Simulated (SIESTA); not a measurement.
# Energy of ZrS along an even scaling of the cell

System: ZrS (2 atoms in the cell).
Method: Kohn-Sham DFT of a periodic cell, PBE, PseudoDojo 0.4 standard NC, numerical atomic orbitals, no spin polarisation (SIESTA 5.4.2).

The 7 runs differ only in the geometry, by an even scaling of the cell at fixed fractional positions. The structure derives from an entry of the Crystallography Open Database.

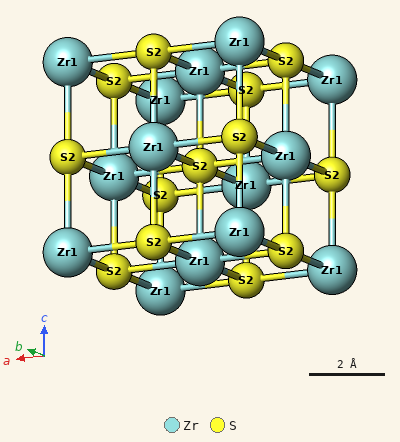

Figure 1. The structure of run 4 (ball-and-stick view of the cell 4 times as large as that of the calculation, set on its symmetry axes, seen at an oblique angle; atoms are numbered from 1 in the order of the input).

**The input of run 4**
```
SystemName                      ZrS
SystemLabel                     ZrS
NumberOfSpecies                 2
NumberOfAtoms                   2
%block ChemicalSpeciesLabel
  1  40 Zr
  2  16 S
%endblock ChemicalSpeciesLabel

UseStructFile                   true

%block kgrid.MonkhorstPack
    9   0   0  0.0
    0   9   0  0.0
    0   0   9  0.0
%endblock kgrid.MonkhorstPack
XC.Functional                   GGA
XC.Authors                      PBE
PAO.BasisSize                   DZP
PAO.EnergyShift                 0.002 Ry
Mesh.Cutoff                     800 Ry
OccupationFunction              FD
ElectronicTemperature           0.05 eV
MaxSCFIterations                120
SCF.MustConverge                false
SCF.Mixer.Method                Pulay
SCF.Mixer.Weight                0.25
SCF.Mixer.History               8
SCF.DM.Tolerance                5.0e-05
SCF.H.Tolerance                 1.0e-03 eV
WriteForces                     true
Charge.Mulliken                 end
```

**File ZrS.STRUCT_IN of run 4**
```
   0.0000000000     2.6250000000     2.6250000000
   2.6250000000     0.0000000000     2.6250000000
   2.6250000000     2.6250000000     0.0000000000
2
1  40    0.0000000000     0.0000000000     0.0000000000
2  16    0.5000000000     0.5000000000     0.5000000000
```

Command:
```bash
siesta ZrS.fdf > ZrS.out 2>&1
```

Run 6 differs from it as follows:
```diff
-   0.0000000000     2.6250000000     2.6250000000
-   2.6250000000     0.0000000000     2.6250000000
-   2.6250000000     2.6250000000     0.0000000000
+   0.0000000000     2.6595434350     2.6595434350
+   2.6595434350     0.0000000000     2.6595434350
+   2.6595434350     2.6595434350     0.0000000000
```

**Results, with one run withheld**

| run | volume per atom (Å³) | free energy per atom, from the lowest run given (meV) | pressure (GPa) |
| --- | --- | --- | --- |
| 1 | 17.003 | 34.72 | 10.16 |
| 2 | 17.364 | 15.89 | 6.59 |
| 3 | 17.726 | 4.59 | 3.49 |
| 4 | 18.088 | 0.00 | 0.66 |
| 5 | 18.450 | 1.45 | −1.88 |
| 6 | 18.811 | ? | ? |
| 7 | 19.173 | 20.06 | −6.16 |

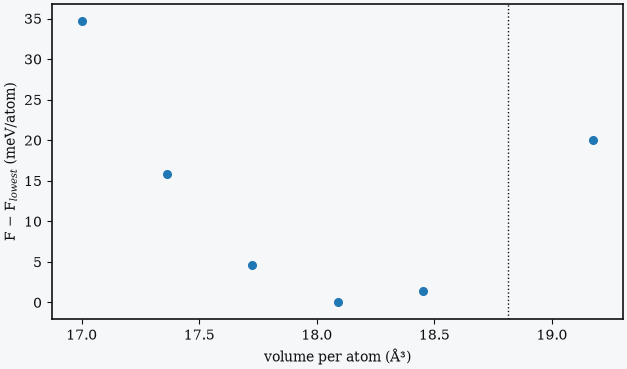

Figure 2. Free energy per atom of the runs given; the dotted line marks run 6.

Fit the runs given and predict run 6.

A cubic polynomial in V^(−2/3) (the Birch–Murnaghan form), fitted to the 6 runs given, misses them by at most 0.02 meV per atom. With x = V^(−2/3) − 0.14590 Å⁻², it reads F = 1.0555 + 1990.4 x + 8.0255e+05 x² + 1.3691e+06 x³ (meV per atom). At run 6 it gives 8.32 meV per atom, and the run itself gives 8.32. The slope of the fit gives a pressure −dF/dV of −4.16 GPa there, and the run prints −4.18 GPa. The fit has its minimum at 18.176 Å³ per atom, where V d²F/dV² gives 131 GPa: the bulk modulus at this level, since symmetry fixes the shape and the positions.

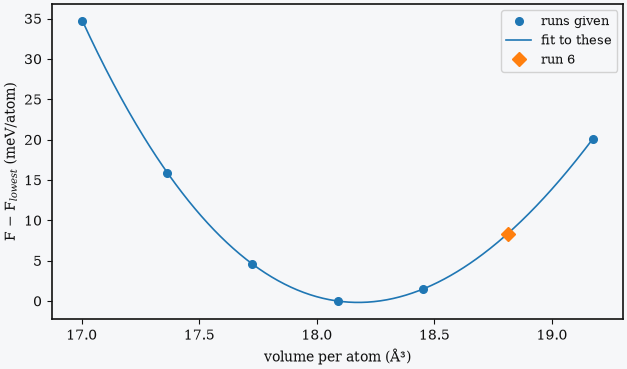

Figure 3. The fit and the withheld run.

**Some lines of the output (run 6)**
```
[...]
outcell: Cell volume (Ang**3)        :     37.6228
stepf: Fermi-Dirac step function
siesta: Etot    =     -1679.689973
siesta: FreeEng =     -1679.702196
        iscf     Eharris(eV)        E_KS(eV)     FreeEng(eV)     dDmax    Ef(eV) dHmax(eV)
siesta: E_KS(eV) =            -1680.0789
siesta: E_KS - E_eggbox =     -1680.0789
siesta: Etot    =     -1680.078943
siesta: FreeEng =     -1680.092068
siesta:         Fermi =      -4.698282
siesta: Cell volume =         37.622812 Ang**3
    Orbital volume contribution        =           2.706559 eV
```

Notes: With a small basis of atomic orbitals these values can differ much from converged plane-wave results.

Run times: 7 timed runs behind this (PBE single point; inputs of 2 atoms) took 40 to 48 s of wall time each (median 45 s), on one thread of Arm Neoverse V2. Launch command of the longest: `siesta < ZrS.fdf > ZrS.out 2>&1`. The hosts were shared, so the times are rough.
